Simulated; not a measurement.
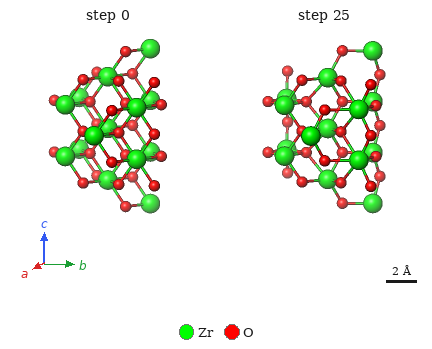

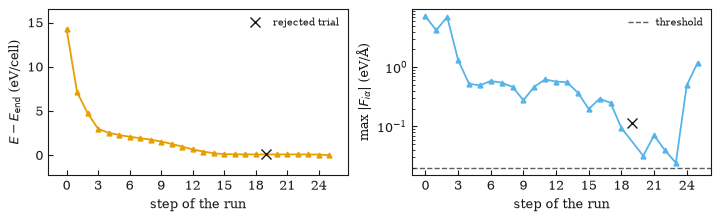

First and last geometry of a relaxation of a wire of composition ZrO$_{2}$, with the history of the run. Style: ball-and-stick. Shown: the atoms within 5.8 Å of the atom that moves most (axes of the 2 repeat of the cell, with the vacuum cut short (origin shifted)), slightly off an axis.

Case: wire along [1 1 0], 30 atoms a period.

Computed with DFT PBEsol, scalar-relativistic, plane waves, PAW.

Input
```yaml
crystal:
  lattice:
    - [18.0, 0.0, 0.0]
    - [0.0, 18.2, 0.0]
    - [0.0, 0.0, 3.5809658789]
  atoms:
    - { symbol: Zr, position: [0.5497356372, 0.5347819403, 0.0] }
    - { symbol: Zr, position: [0.5497356372, 0.2565264177, 0.0] }
    - { symbol: O, position: [0.251321814, 0.604345821, 1.0] }
    - { symbol: O, position: [0.6492069116, 0.604345821, 0.0] }
    - { symbol: O, position: [0.6492069116, 0.3260902983, 0.0] }
    - { symbol: O, position: [0.5497356372, 0.604345821, 0.5] }
    - { symbol: O, position: [0.5497356372, 0.3260902983, 0.5] }
    - { symbol: Zr, position: [0.4502643628, 0.6739097017, 0.5] }
    - { symbol: Zr, position: [0.4502643628, 0.395654179, 0.5] }
    - { symbol: O, position: [0.5497356372, 0.7434735823, 0.5] }
    - { symbol: O, position: [0.5497356372, 0.4652180597, 0.5] }
    - { symbol: O, position: [0.251321814, 0.4652180597, 1.0] }
    - { symbol: O, position: [0.6492069116, 0.7434735823, 0.0] }
    - { symbol: O, position: [0.6492069116, 0.4652180597, 0.0] }
    - { symbol: Zr, position: [0.251321814, 0.6739097017, 0.5] }
    - { symbol: Zr, position: [0.251321814, 0.395654179, 0.5] }
    - { symbol: Zr, position: [0.6492069116, 0.6739097017, 0.5] }
    - { symbol: Zr, position: [0.6492069116, 0.395654179, 0.5] }
    - { symbol: O, position: [0.3507930884, 0.7434735823, 0.5] }
    - { symbol: O, position: [0.3507930884, 0.4652180597, 0.5] }
    - { symbol: O, position: [0.748678186, 0.4652180597, 0.5] }
    - { symbol: O, position: [0.4502643628, 0.7434735823, 1.0] }
    - { symbol: O, position: [0.4502643628, 0.4652180597, 1.0] }
    - { symbol: Zr, position: [0.3507930884, 0.5347819403, 1.0] }
    - { symbol: Zr, position: [0.748678186, 0.5347819403, 0.0] }
    - { symbol: O, position: [0.4502643628, 0.604345821, 1.0] }
    - { symbol: O, position: [0.4502643628, 0.3260902983, 1.0] }
    - { symbol: O, position: [0.3507930884, 0.604345821, 0.5] }
    - { symbol: O, position: [0.3507930884, 0.3260902983, 0.5] }
    - { symbol: O, position: [0.748678186, 0.604345821, 0.5] }
basis:
  ecutwfc: 420
kpoints:
  mp_grid: { grid: [1, 1, 9] }
hamiltonian:
  xc: pbesol
scf:
  occupations: { method: gaussian, width: 0.05 }
output:
  forces: true
  stress: true
  eigenvalues: true
  populations: true
  write_density: true
  write_potential: true
  elf: true
  volumetric_format: npy
relax:
  adjacent_minimum: "off"
  f_tol: 0.02
  max_steps: 45
  cell: { fix: [a, b, alpha, beta, gamma], stress_tol: 0.03 }
```

Launched with:
```bash
dft run input.yaml --threads 4 --pin off --max-ram 11264MiB --backend cpu --events-out ev --progress --plain --runs-dir out
```

**Did the run converge, and what did it change?**

The run was cut off at its time limit before the relaxation converged, so the last structure is only a point on the way. The largest move relative to the centre of the atoms is that of O3, 2.15 Å. Largest moves by element: O 2.15 Å, Zr 0.73 Å. Along the periodic axis the drawn cell goes c 7.162 → 7.050 Å (−1.6 %). Near-neighbour distances that change, for instance: O12–Zr24 2.193 → 4.087 Å, Zr8–O28 2.193 → 3.839 Å, O3–Zr24 2.193 → 3.826 Å, Zr1–O26 2.193 → 2.833 Å. Near contacts open, among them: O12–Zr24 (2.19 → 4.09 Å), O3–Zr24 (2.19 → 3.83 Å), Zr8–O28 (2.19 → 3.84 Å). Among the angles between lasting bonds that change: O12–Zr16–O20 70.5° → 108.1°, O20–Zr24–O28 180.0° → 144.3°, O3–Zr15–O28 70.5° → 103.3°. The energy falls by 14.272 eV per cell of the calculation in 24 accepted moves (25 points after the start). The largest force component goes from 7.3 to 1.2 eV/Å. The line search rejected the trial step at point 19 of the run, counted from 0. The run took 34 min on 4 threads of Arm Neoverse V2, on a shared host, peak memory 3.6 GiB.

```csv
step,"E − E(0), meV/atom","largest force component, eV/Å",note
0,0.00,7.2741,
1,-238.08,4.2321,
2,-316.96,7.1442,
3,-376.38,1.3339,
4,-391.44,0.5273,
5,-399.65,0.4946,
6,-406.36,0.5878,
7,-411.75,0.5484,
8,-417.43,0.4679,
9,-424.34,0.2774,
10,-433.48,0.4700,
11,-443.71,0.6236,
12,-453.96,0.5722,
13,-462.17,0.5587,
14,-468.64,0.3729,
15,-471.82,0.1971,
16,-472.58,0.2945,
17,-472.82,0.2502,
18,-472.97,0.0942,
19,-472.96,0.1123,rejected
20,-473.05,0.0320,
21,-473.08,0.0704,
22,-473.10,0.0394,
23,-473.10,0.0243,
24,-473.60,0.4952,
25,-475.73,1.1954,
```
